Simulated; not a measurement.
# Cu₂WS₄: a line through a two-coordinate scan, part 2 of 2

Aim: follow the energy of Cu₂WS₄ (P-42m, No. 111; 7 atoms in the cell) along one coordinate, shift of S4 along [-1 1 0], with the other held at volume per atom at fixed shape = 21.36 Å³.

DFT PBE+D3(BJ), scalar-relativistic, plane waves, PAW.

## Step 9: Point (0.202 Å, 21.36 Å³)

The input, input.yaml:

```yaml
crystal:
  lattice:
    - [5.4147643051, 0.0, 0.0]
    - [0.0, 5.4147643051, 0.0]
    - [0.0, 0.0, 5.0996476889]
  atoms:
    - { symbol: Cu, position: [0.0, 0.5, 0.0] }
    - { symbol: Cu, position: [0.5, 0.0, 0.0] }
    - { symbol: W, position: [0.0, 0.0, 0.0] }
    - { symbol: S, position: [0.2139068427, 0.7860931573, 0.2564612487] }
    - { symbol: S, position: [0.7860931573, 0.7860931573, 0.7435387513] }
    - { symbol: S, position: [0.2139068427, 0.2139068427, 0.7435387513] }
    - { symbol: S, position: [0.7860931573, 0.2139068427, 0.2564612487] }
basis:
  ecutwfc: 520.0
kpoints:
  mp_grid: { grid: [6, 6, 6] }
hamiltonian:
  xc: pbe
  dispersion: d3bj
scf:
  occupations: { method: gaussian, width: 0.05 }
output:
  forces: true
  stress: true
  eigenvalues: true
```

Started as:

```console
$ dft run input.yaml --threads 4 --pin off --max-ram 8192MiB --backend cpu --events-out ev --progress --plain --runs-dir out
```

The program printed (excerpt; [...] marks lines left out):

```text
Warning: RAYON_NUM_THREADS=4 ignored (pool sized by the plan → 4); use --threads N
[...]
Pseudopotentials: kind: paw
Pseudopotential: Cu, paw, valence charge 19, recommended cutoff 420 eV (normal), Cu.paw
Pseudopotential: W, paw, valence charge 14, recommended cutoff 420 eV (normal), W.paw
Pseudopotential: S, paw, valence charge 6, recommended cutoff 420 eV (normal), S.paw
Functional definition: PBE
[...]
Crystal: 7 atoms, lattice volume = 149.520 Å³
Basis set: ecut = 520 eV, 4047 PW (Γ), exchange–correlation on 90×90×80 points (8 copies of the dense FFT grid, shifted against one another)
Bands: 46, of which v1, the nominal top of the filled ones, is band 38 counted from 1 (37 counted from 0)
Symmetry: 8 space group operations
Space group: P-42m (ITA 111), of the structure as read, at distance tolerance 5.3e-5 Å
k-points: 40 of 216 (time reversal used)
[...]
SCF iter   9: F=-27247.466756 eV  HF=-27247.466756 eV  |F-HF|=6.41e-9  |Δ(HF+E_count)|=   5.53e-8  Δρ=5.06e-6  dr2=3.02e-8  ethr=1.32e-10  ⟨swp⟩=6.1  Hψ=7447  notcnv=0
[...]
SCF converged after 9 iterations
Free energy (F): -27247.466756 eV
[...]
E sigma→0 (E₀):  -27247.466756 eV
Fermi energy:    7.776859 eV
[...]
--- Forces (eV/Å), atoms counted from 1 ---
  atom   1  Cu    -0.00000000     0.00000000     0.00000000
  atom   2  Cu    -0.00000000     0.00000000     0.00000000
  atom   3  W      0.00000000    -0.00000000    -0.00000000
  atom   4  S      2.71928242    -2.71928242     2.27958405
  atom   5  S     -2.71928242    -2.71928242    -2.27958405
  atom   6  S      2.71928242     2.71928242    -2.27958405
  atom   7  S     -2.71928242     2.71928242     2.27958405
[...]
--- Stress (GPa, compression-positive) ---
       10.752996       0.000000      -0.000000
        0.000000      10.752996      -0.000000
       -0.000000      -0.000000      12.925071
  P = ⅓ Tr σ = 11.4770 GPa (114.770 kbar)
--- Band table (eV; the first three rows and the last of 40) ---
[...]
```

Wall time 7.6 s (4 threads of Arm Neoverse V2, shared host); peak memory 0.66 GiB.

On the map this point reads 190 meV/atom.

## Step 10: Point (0.269 Å, 21.36 Å³)

The input, input.yaml:

```yaml
crystal:
  lattice:
    - [5.4147643051, 0.0, 0.0]
    - [0.0, 5.4147643051, 0.0]
    - [0.0, 0.0, 5.0996476889]
  atoms:
    - { symbol: Cu, position: [0.0, 0.5, 0.0] }
    - { symbol: Cu, position: [0.5, 0.0, 0.0] }
    - { symbol: W, position: [0.0, 0.0, 0.0] }
    - { symbol: S, position: [0.2050600743, 0.7949399257, 0.2564612487] }
    - { symbol: S, position: [0.7949399257, 0.7949399257, 0.7435387513] }
    - { symbol: S, position: [0.2050600743, 0.2050600743, 0.7435387513] }
    - { symbol: S, position: [0.7949399257, 0.2050600743, 0.2564612487] }
basis:
  ecutwfc: 520.0
kpoints:
  mp_grid: { grid: [6, 6, 6] }
hamiltonian:
  xc: pbe
  dispersion: d3bj
scf:
  occupations: { method: gaussian, width: 0.05 }
output:
  forces: true
  stress: true
  eigenvalues: true
```

Started as:

```console
$ dft run input.yaml --threads 4 --pin off --max-ram 8192MiB --backend cpu --events-out ev --progress --plain --runs-dir out
```

The program printed (excerpt; [...] marks lines left out):

```text
[...]
SCF converged after 9 iterations
Free energy (F): -27246.170754 eV
[...]
E sigma→0 (E₀):  -27246.170754 eV
Fermi energy:    7.858047 eV
[...]
--- Forces (eV/Å), atoms counted from 1 ---
  atom   1  Cu    -0.00000000     0.00000000     0.00000000
  atom   2  Cu    -0.00000000     0.00000000     0.00000000
  atom   3  W      0.00000000    -0.00000000    -0.00000000
  atom   4  S      4.08213222    -4.08213222     3.62586012
  atom   5  S     -4.08213222    -4.08213222    -3.62586012
  atom   6  S      4.08213222     4.08213222    -3.62586012
  atom   7  S     -4.08213222     4.08213222     3.62586012
[...]
--- Stress (GPa, compression-positive) ---
       16.100653       0.000000      -0.000000
        0.000000      16.100653      -0.000000
       -0.000000      -0.000000      20.537095
  P = ⅓ Tr σ = 17.5795 GPa (175.795 kbar)
--- Band table (eV; the first three rows and the last of 40) ---
[...]
```

It took 7.8 s on 4 threads of Arm Neoverse V2, shared host; peak memory 0.66 GiB.

That is 375 meV/atom from the zero.

## Step 11: Results

This closing draws on all 2 parts.

| shift of S4 along [-1 1 0], its symmetry partners moved as symmetry demands (measured in the relaxed cell) (Å) | step | energy (meV/atom) | slope (meV/atom per Å) | pressure (GPa) | band gap on the k-mesh (eV) | largest force on an atom (eV/Å) |
| --- | --- | --- | --- | --- | --- | --- |
| −0.269 | 3 | 277 | −1673 | −11.0 | 0.63 | 3.3 |
| −0.202 | 4 | 173 | −1413 | −9.5 | 0.82 | 2.8 |
| −0.135 | 5 | 89 | −1080 | −7.5 | 0.97 | 2.2 |
| −0.067 | 6 | 30 | −659 | −5.0 | 1.10 | 1.4 |
| 0.000 | 7 | 2.5 | −138 | −1.9 | 1.23 | 0.4 |
| 0.067 | – | 14 | 503 | 1.8 | 1.32 | 1.0 |
| 0.135 | 8 | 73 | 1280 | 6.3 | 1.27 | 2.5 |
| 0.202 | 9 | 190 | 2212 | 11.5 | 1.23 | 4.5 |
| 0.269 | 10 | 375 | 3321 | 17.6 | 1.19 | 6.8 |

Energies count from the relaxed crystal. Rows without a step come from runs not printed here or follow by symmetry. Slopes come from the forces (and the stress, where the cell changes), not from differences of energies.

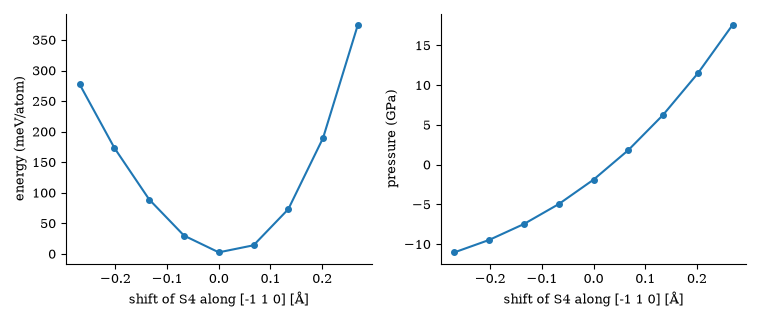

Energy and pressure along the line.

**Reading.** Along the line the energy is lowest at 0.000 Å, 2.5 meV/atom from the zero. Energies and slopes round the minimum, fitted together, put the minimum at 0.0155 Å, with a curvature of about 9000 meV/atom per Å². The highest point computed, at 0.269 Å, lies 372 meV/atom above the lowest. This is one cut through a surface in two coordinates; the map's lowest point lies off it. A rigid map gives upper bounds: relaxing the other coordinates can only lower a point. These runs have no spin-orbit coupling; with W it would split and shift bands.

These are semilocal Kohn-Sham gaps, which aren't the measured quantity. Such gaps usually fall short of the measured ones.
